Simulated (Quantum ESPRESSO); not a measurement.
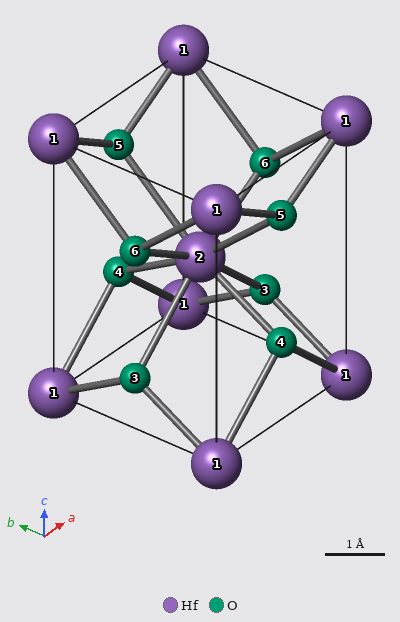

*The structure as given in the input (ball-and-stick view of the cell of the calculation, seen at an oblique angle; atoms are numbered from 1 in the order of the input).*

**HfO₂: single-point calculation (part 1 of 2)**

- system: HfO₂ (P4₂/nmc, 6 atoms in the cell)
- method: Kohn-Sham DFT of a periodic cell, PBEsol, GBRV 1.5 PBEsol, no spin polarisation (Quantum ESPRESSO 7.5)

The structure derives from a Materials Project entry. The volume is scaled by 1.02.

Log:
```
This program is part of the open-source Quantum ESPRESSO suite
     for quantum simulation of materials; please cite
         "P. Giannozzi et al., J. Phys.:Condens. Matter 21 395502 (2009);
         "P. Giannozzi et al., J. Phys.:Condens. Matter 29 465901 (2017);
         "P. Giannozzi et al., J. Chem. Phys. 152 154105 (2020);
          URL
     in publications or presentations arising from this work. More details at

     Message from routine setup:
     using ibrav=0 with symmetry is DISCOURAGED, use correct ibrav instead

     K-points division:     npool     =       2
     Subspace diagonalization in iterative solution of the eigenvalue problem:
     a serial algorithm will be used

     G-vector sticks info
     --------------------
     sticks:   dense  smooth     PW     G-vecs:    dense   smooth      PW
     Sum        1313     665    193                51987    18443    3063

     Using Slab Decomposition

     bravais-lattice index     =            0
     lattice parameter (alat)  =       6.7682  a.u.
     unit-cell volume          =     450.6717 (a.u.)^3
     number of atoms/cell      =            6
     number of atomic types    =            2
     number of electrons       =        48.00
     number of Kohn-Sham states=           33
     kinetic-energy cutoff     =      45.0000  Ry
     charge density cutoff     =     360.0000  Ry
     scf convergence threshold =      1.2E-09
     mixing beta               =       0.5000
     number of iterations used =            8  plain     mixing
     Exchange-correlation= SLA  PW   PSX  PSC
                           (   1   4  10   8   0   0   0)

     celldm(1)=   6.768211  celldm(2)=   0.000000  celldm(3)=   0.000000
     celldm(4)=   0.000000  celldm(5)=   0.000000  celldm(6)=   0.000000

     crystal axes: (cart. coord. in units of alat)
               a(1) = (   1.000000   0.000000   0.000000 )
               a(2) = (   0.000000   1.000000   0.000000 )
               a(3) = (   0.000000   0.000000   1.453579 )

     reciprocal axes: (cart. coord. in units 2 pi/alat)
               b(1) = (  1.000000  0.000000  0.000000 )
               b(2) = (  0.000000  1.000000  0.000000 )
               b(3) = (  0.000000  0.000000  0.687957 )

     PseudoPot. # 1 for Hf read from file:
     hf_pbesol_v1.uspp.F.UPF
     Pseudo is Ultrasoft + core correction, Zval = 12.0
     Generated by new atomic code, or converted to UPF format
     Using radial grid of  921 points,  8 beta functions with:
                l(1) =   0
                l(2) =   0
                l(3) =   0
                l(4) =   1
                l(5) =   1
                l(6) =   2
                l(7) =   2
                l(8) =   3
     Q(r) pseudized with  6 coefficients,  rinner =    1.200   1.200   1.200
                                                       1.200   1.200   1.200
                                                       1.200

     PseudoPot. # 2 for O  read from file:
     o_pbesol_v1.2.uspp.F.UPF
     Pseudo is Ultrasoft + core correction, Zval =  6.0
     Generated by new atomic code, or converted to UPF format
     Using radial grid of  737 points,  5 beta functions with:
                l(1) =   0
                l(2) =   0
                l(3) =   1
                l(4) =   1
                l(5) =   2
     Q(r) pseudized with  8 coefficients,  rinner =    0.900   0.900   0.900
                                                       0.900   0.900

     atomic species   valence    mass     pseudopotential
     Hf               12.00   178.49000     Hf( 1.00)
     O                 6.00    15.99900     O ( 1.00)

     16 Sym. Ops., with inversion, found ( 8 have fractional translation)

   Cartesian axes

     site n.     atom                  positions (alat units)
         1        Hf     tau(   1) = (   0.0000000   0.0000000   0.0000000  )
         2        Hf     tau(   2) = (   0.5000000   0.5000000   0.7267894  )
         3        O      tau(   3) = (   0.0000000   0.5000000   0.2866572  )
         4        O      tau(   4) = (   0.5000000   0.0000000   0.4401322  )
         5        O      tau(   5) = (   0.5000000   0.0000000   1.1669215  )
         6        O      tau(   6) = (   0.0000000   0.5000000   1.0134465  )

     number of k points=    45  Fermi-Dirac smearing, width (Ry)=  0.0037
                       cart. coord. in units 2pi/alat
        k(    1) = (   0.0000000   0.0000000   0.0000000), wk =   0.0062500
        k(    2) = (   0.0000000   0.0000000   0.1375914), wk =   0.0125000
        k(    3) = (   0.0000000   0.0000000   0.2751829), wk =   0.0125000
        k(    4) = (   0.0000000   0.1250000   0.0000000), wk =   0.0250000
        k(    5) = (   0.0000000   0.1250000   0.1375914), wk =   0.0500000
        k(    6) = (   0.0000000   0.1250000   0.2751829), wk =   0.0500000
        k(    7) = (   0.0000000   0.2500000   0.0000000), wk =   0.0250000
        k(    8) = (   0.0000000   0.2500000   0.1375914), wk =   0.0500000
        k(    9) = (   0.0000000   0.2500000   0.2751829), wk =   0.0500000
        k(   10) = (   0.0000000   0.3750000   0.0000000), wk =   0.0250000
        k(   11) = (   0.0000000   0.3750000   0.1375914), wk =   0.0500000
        k(   12) = (   0.0000000   0.3750000   0.2751829), wk =   0.0500000
        k(   13) = (   0.0000000  -0.5000000   0.0000000), wk =   0.0125000
        k(   14) = (   0.0000000  -0.5000000   0.1375914), wk =   0.0250000
        k(   15) = (   0.0000000  -0.5000000   0.2751829), wk =   0.0250000
        k(   16) = (   0.1250000   0.1250000   0.0000000), wk =   0.0250000
        k(   17) = (   0.1250000   0.1250000   0.1375914), wk =   0.0500000
        k(   18) = (   0.1250000   0.1250000   0.2751829), wk =   0.0500000
        k(   19) = (   0.1250000   0.2500000   0.0000000), wk =   0.0500000
        k(   20) = (   0.1250000   0.2500000   0.1375914), wk =   0.1000000
        k(   21) = (   0.1250000   0.2500000   0.2751829), wk =   0.1000000
        k(   22) = (   0.1250000   0.3750000   0.0000000), wk =   0.0500000
        k(   23) = (   0.1250000   0.3750000   0.1375914), wk =   0.1000000
        k(   24) = (   0.1250000   0.3750000   0.2751829), wk =   0.1000000
        k(   25) = (   0.1250000  -0.5000000   0.0000000), wk =   0.0250000
        k(   26) = (   0.1250000  -0.5000000   0.1375914), wk =   0.0500000
        k(   27) = (   0.1250000  -0.5000000   0.2751829), wk =   0.0500000
        k(   28) = (   0.2500000   0.2500000   0.0000000), wk =   0.0250000
        k(   29) = (   0.2500000   0.2500000   0.1375914), wk =   0.0500000
        k(   30) = (   0.2500000   0.2500000   0.2751829), wk =   0.0500000
        k(   31) = (   0.2500000   0.3750000   0.0000000), wk =   0.0500000
        k(   32) = (   0.2500000   0.3750000   0.1375914), wk =   0.1000000
        k(   33) = (   0.2500000   0.3750000   0.2751829), wk =   0.1000000
        k(   34) = (   0.2500000  -0.5000000   0.0000000), wk =   0.0250000
        k(   35) = (   0.2500000  -0.5000000   0.1375914), wk =   0.0500000
        k(   36) = (   0.2500000  -0.5000000   0.2751829), wk =   0.0500000
        k(   37) = (   0.3750000   0.3750000   0.0000000), wk =   0.0250000
        k(   38) = (   0.3750000   0.3750000   0.1375914), wk =   0.0500000
        k(   39) = (   0.3750000   0.3750000   0.2751829), wk =   0.0500000
        k(   40) = (   0.3750000  -0.5000000   0.0000000), wk =   0.0250000
        k(   41) = (   0.3750000  -0.5000000   0.1375914), wk =   0.0500000
        k(   42) = (   0.3750000  -0.5000000   0.2751829), wk =   0.0500000
        k(   43) = (  -0.5000000  -0.5000000   0.0000000), wk =   0.0062500
        k(   44) = (  -0.5000000  -0.5000000   0.1375914), wk =   0.0125000
        k(   45) = (  -0.5000000  -0.5000000   0.2751829), wk =   0.0125000

     Dense  grid:    51987 G-vectors     FFT dimensions: (  48,  48,  60)

     Smooth grid:    18443 G-vectors     FFT dimensions: (  30,  30,  48)

     Check: negative core charge=   -0.000002

     Initial potential from superposition of free atoms

     starting charge      44.0000, renormalised to      48.0000

     negative rho (up, down):  2.325E-01 0.000E+00
     Starting wfcs are   42 randomized atomic wfcs

     Self-consistent Calculation

     iteration #  1     ecut=    45.00 Ry     beta= 0.50
     Davidson diagonalization with overlap
     ethr =  1.00E-02,  avg # of iterations =  2.2

     negative rho (up, down):  2.224E-01 0.000E+00

     total energy              =    -446.64981760 Ry
     estimated scf accuracy    <       2.07653926 Ry

     iteration #  2     ecut=    45.00 Ry     beta= 0.50
     Davidson diagonalization with overlap
     ethr =  4.33E-03,  avg # of iterations =  2.0

     negative rho (up, down):  2.236E-01 0.000E+00

     total energy              =    -446.91500942 Ry
     estimated scf accuracy    <       0.36823828 Ry

     iteration #  3     ecut=    45.00 Ry     beta= 0.50
     Davidson diagonalization with overlap
     ethr =  7.67E-04,  avg # of iterations =  2.0

     negative rho (up, down):  2.260E-01 0.000E+00

     total energy              =    -446.96469032 Ry
     estimated scf accuracy    <       0.03404989 Ry

     iteration #  4     ecut=    45.00 Ry     beta= 0.50
     Davidson diagonalization with overlap
     ethr =  7.09E-05,  avg # of iterations =  5.0

     negative rho (up, down):  2.284E-01 0.000E+00

     total energy              =    -446.97125787 Ry
     estimated scf accuracy    <       0.00125387 Ry

     iteration #  5     ecut=    45.00 Ry     beta= 0.50
     Davidson diagonalization with overlap
     ethr =  2.61E-06,  avg # of iterations =  6.6

     negative rho (up, down):  2.285E-01 0.000E+00

     total energy              =    -446.97138722 Ry
     estimated scf accuracy    <       0.00018247 Ry

     iteration #  6     ecut=    45.00 Ry     beta= 0.50
     Davidson diagonalization with overlap
     ethr =  3.80E-07,  avg # of iterations =  2.7

     negative rho (up, down):  2.284E-01 0.000E+00

     total energy              =    -446.97143294 Ry
     estimated scf accuracy    <       0.00001440 Ry

     iteration #  7     ecut=    45.00 Ry     beta= 0.50
     Davidson diagonalization with overlap
     ethr =  3.00E-08,  avg # of iterations =  1.6

     negative rho (up, down):  2.284E-01 0.000E+00

     total energy              =    -446.97143479 Ry
     estimated scf accuracy    <       0.00000047 Ry

     iteration #  8     ecut=    45.00 Ry     beta= 0.50
     Davidson diagonalization with overlap
     ethr =  9.81E-10,  avg # of iterations =  3.1

     negative rho (up, down):  2.284E-01 0.000E+00

     total energy              =    -446.97143488 Ry
     estimated scf accuracy    <       0.00000004 Ry

     iteration #  9     ecut=    45.00 Ry     beta= 0.50
     Davidson diagonalization with overlap
     ethr =  8.67E-11,  avg # of iterations =  2.5

     negative rho (up, down):  2.284E-01 0.000E+00

     total energy              =    -446.97143489 Ry
     estimated scf accuracy    <          4.9E-09 Ry

     iteration # 10     ecut=    45.00 Ry     beta= 0.50
     Davidson diagonalization with overlap
     ethr =  1.01E-11,  avg # of iterations =  2.7

     negative rho (up, down):  2.284E-01 0.000E+00

     End of self-consistent calculation

          k = 0.0000 0.0000 0.0000 (  2301 PWs)   bands (ev):

   -49.0424 -49.0268 -18.0588 -17.7091 -17.7091 -17.6503 -17.6027 -17.6027
    -6.6871  -5.0683  -4.7397  -4.1145   5.8733   6.4756   6.6709   6.6709
     8.5480   8.5480   9.8914   9.8914  10.5027  11.0615  11.1142  11.1142
    15.7916  15.8421  17.0221  17.2724  17.4755  18.6167  20.1301  20.1301
    21.8971

          k = 0.0000 0.0000 0.1376 (  2289 PWs)   bands (ev):

   -49.0409 -49.0283 -18.0228 -17.6991 -17.6991 -17.6925 -17.6129 -17.6129
    -6.5249  -4.9846  -4.9659  -4.2067   6.2291   6.7733   6.7733   6.8417
     8.1998   8.1998   9.8903  10.1698  10.1698  10.4622  11.1408  11.1408
    15.9563  16.0035  17.0300  17.1065  17.9678  19.2114  20.1884  20.1884
    21.6140

          k = 0.0000 0.0000 0.2752 (  2305 PWs)   bands (ev):

   -49.0370 -49.0322 -17.9257 -17.7997 -17.6728 -17.6728 -17.6395 -17.6395
    -6.0848  -5.4976  -4.7566  -4.4572   7.0598   7.0598   7.2023   7.6388
     7.6388   7.8302   8.5554   9.1709  10.4976  10.4976  11.1841  11.1841
    16.2732  16.5128  16.7083  16.9442  18.9896  20.3877  20.3918  20.3918
    20.4106

          k = 0.0000 0.1250 0.0000 (  2305 PWs)   bands (ev):

   -49.0410 -49.0266 -18.0377 -17.7506 -17.7033 -17.6560 -17.6506 -17.6048
    -6.5454  -5.0321  -4.7494  -4.1775   5.8229   6.5420   6.7755   7.1200
     8.3311   8.5546   9.7485   9.7727  10.5101  10.8154  10.9881  11.0934
    15.9822  16.1136  17.0170  17.2648  17.8061  18.7034  19.8092  20.1429
    21.4865

          k = 0.0000 0.1250 0.1376 (  2291 PWs)   bands (ev):

   -49.0397 -49.0280 -18.0090 -17.7408 -17.7154 -17.6939 -17.6344 -17.6142
    -6.3968  -5.0023  -4.9112  -4.2580   6.1512   6.7666   6.8649   7.3302
     8.0931   8.1975   9.8269  10.0510  10.1037  10.4762  10.8605  11.0336
    16.1517  16.1828  17.0229  17.1055  18.2164  19.2223  19.8623  20.2076
    21.1763

          k = 0.0000 0.1250 0.2752 (  2301 PWs)   bands (ev):

   -49.0361 -49.0316 -17.9308 -17.8224 -17.7013 -17.6696 -17.6528 -17.6388
    -5.9930  -5.4547  -4.7433  -4.4781   6.8934   7.1221   7.2122   7.6516
     7.7495   8.0972   8.7175   9.2828  10.2554  10.3966  10.9352  11.0390
    16.3731  16.5509  16.7751  16.9610  18.9479  19.5970  20.3822  20.4073
    20.7780

          k = 0.0000 0.2500 0.0000 (  2294 PWs)   bands (ev):

   -49.0375 -49.0265 -17.9804 -17.8421 -17.7639 -17.6872 -17.6821 -17.6117
    -6.1759  -4.9906  -4.7614  -4.3271   6.0296   6.6870   7.0806   7.7765
     8.1315   8.5975   9.3554   9.3655  10.1653  10.4387  10.8971  11.1376
    16.2495  16.6471  16.7450  17.2582  18.5294  19.0000  19.4590  20.2083
    20.5932

          k = 0.0000 0.2500 0.1376 (  2302 PWs)   bands (ev):

   -49.0365 -49.0276 -17.9836 -17.8157 -17.8060 -17.6800 -17.6644 -17.6189
    -6.0704  -5.0799  -4.7709  -4.3757   6.3021   6.8649   7.1270   7.8051
     8.1914   8.2058   9.4003   9.7461  10.1628  10.2545  10.4439  10.9294
    16.3025  16.5818  16.8529  17.1380  18.6314  19.1567  19.7121  20.2855
    20.6121

          k = 0.0000 0.2500 0.2752 (  2279 PWs)   bands (ev):

   -49.0337 -49.0303 -17.9678 -17.8911 -17.7441 -17.6681 -17.6612 -17.6376
    -5.7829  -5.3990  -4.6757  -4.5060   6.8898   7.1443   7.2909   7.6858
     7.9274   8.6078   9.1330   9.3375   9.8168  10.1408  10.4039  10.7733
    16.4334  16.4430  16.9587  16.9824  18.7479  19.0348  20.4183  20.5487
    20.9037

          k = 0.0000 0.3750 0.0000 (  2298 PWs)   bands (ev):

   -49.0332 -49.0272 -17.9248 -17.9182 -17.8605 -17.7325 -17.6653 -17.6244
    -5.7170  -5.0724  -4.7340  -4.4881   6.5099   6.7868   7.5586   7.6053
     8.7333   8.7345   8.7931   9.0102   9.5106  10.2301  10.9335  11.1291
    16.2501  16.4175  17.0590  17.2636  18.3565  19.1430  19.9482  20.0745
    20.4042

          k = 0.0000 0.3750 0.1376 (  2304 PWs)   bands (ev):

   -49.0326 -49.0278 -17.9917 -17.9293 -17.8090 -17.7037 -17.6614 -17.6283
    -5.6881  -5.2009  -4.6550  -4.4856   6.7045   6.9297   7.5144   7.7244
     8.1451   8.7873   8.9962   9.4167   9.6737  10.0254  10.5789  10.8745
    16.2449  16.5529  16.8605  17.1614  18.3973  18.9981  20.0603  20.4931
    20.5394

          k = 0.0000 0.3750 0.2752 (  2297 PWs)   bands (ev):

   -49.0311 -49.0293 -18.0256 -17.9857 -17.7349 -17.6831 -17.6511 -17.6384
    -5.5913  -5.4139  -4.5649  -4.4888   7.0873   7.1709   7.5073   7.7158
     8.0648   8.8457   9.0624   9.4365   9.8591   9.9139   9.9313  10.5737
    16.2925  16.5527  16.6807  16.9850  18.5686  18.6937  20.6229  20.6712
    20.9392

          k = 0.0000-0.5000 0.0000 (  2302 PWs)   bands (ev):
```

The PBEsol single point behind this (6 atoms in its input) needed 42 s on 2 MPI ranks of Arm Neoverse V1. The command was `OMP_NUM_THREADS=1 mpirun -n 2 pw.x -nk 2 -in pw.in > pw.out`. The host was shared with other jobs, which can slow a run.
